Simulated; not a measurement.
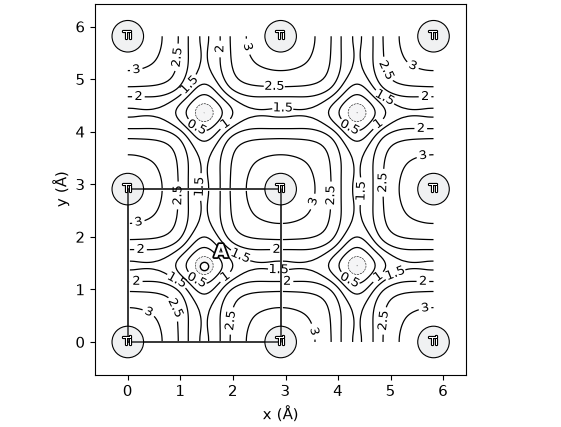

O on a Ti(100) slab cut from the Fm-3m phase, its upper half relaxed before the scan (3 atoms of substrate and one adsorbate in a 1 × 1 cell). O is moved over the surface cell; relaxed at each place: the height of the adsorbate's atoms; substrate rigid; the origin of the map has the adsorbate above Ti3. Places are given modulo a cell vector. The map is drawn in real space over the plane of the surface. Grid: 6 × 6 points; 10 points were computed and 26 follow by symmetry. Energies: eV, counted from the lowest grid point. With one adsorbate in each 1 × 1 cell, its nearest image is 2.9 Å away, so neighbouring adsorbates interact. The runs have no spin polarisation; a magnetic state may lie lower. Theory: DFT PBE, scalar-relativistic, plane waves, PAW. Settings: cutoff 420 eV, k-mesh 9×9×1, gaussian smearing 0.1 eV, no spin polarisation.

The picture shows contour lines labelled in eV, labelled circles for the atoms of the top layer and small ones for the second layer, the outline of one cell of the 2 × 2 shown, the point A. Between grid points the surface is interpolated.

Q: What is the easiest way out of the well at A, and how high is the barrier?

A: The easiest path leads from the well at a fourfold hollow over a second-layer Ti atom, (3/6, 3/6) of the cell vectors to its copy one period on. Its highest point lies about 1.5 eV above the bottom of the first well on the interpolated surface, at about (0.12, 0.50) of the cell vectors. This is the barrier on the constrained surface; relaxing the other coordinates would change it. On the way the path dips through a shallower well, about 0.026 eV deep.

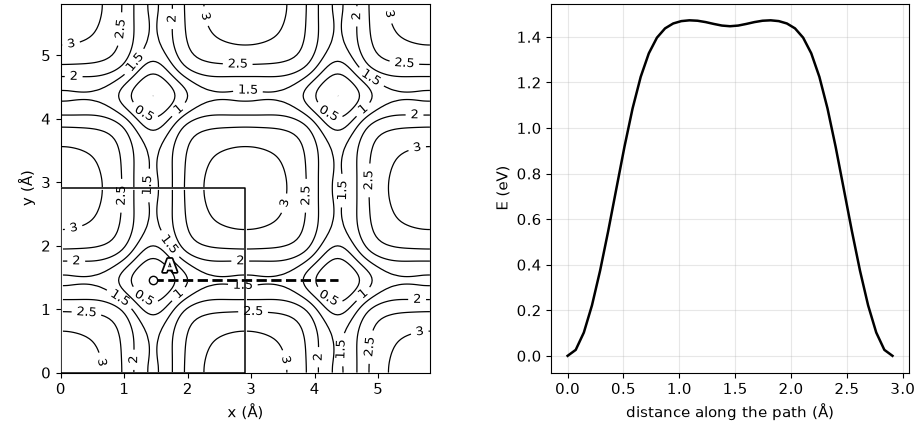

In the figure: contour lines labelled in eV, a line along the lowest path, the outline of one cell of the 2 × 2 shown, the energy along the path at the right. Between grid points the surface is interpolated.

Run time: the run behind this (4 atoms in its input) took 8.6 min (wall time) on one thread of AMD EPYC 7R43 (Zen 3). The command was `dft run input.yaml --threads 1 --pin off --max-ram 3072MiB --backend cpu --events-out ev --progress --plain --runs-dir out`. The host was shared with other jobs. The program was a development build.
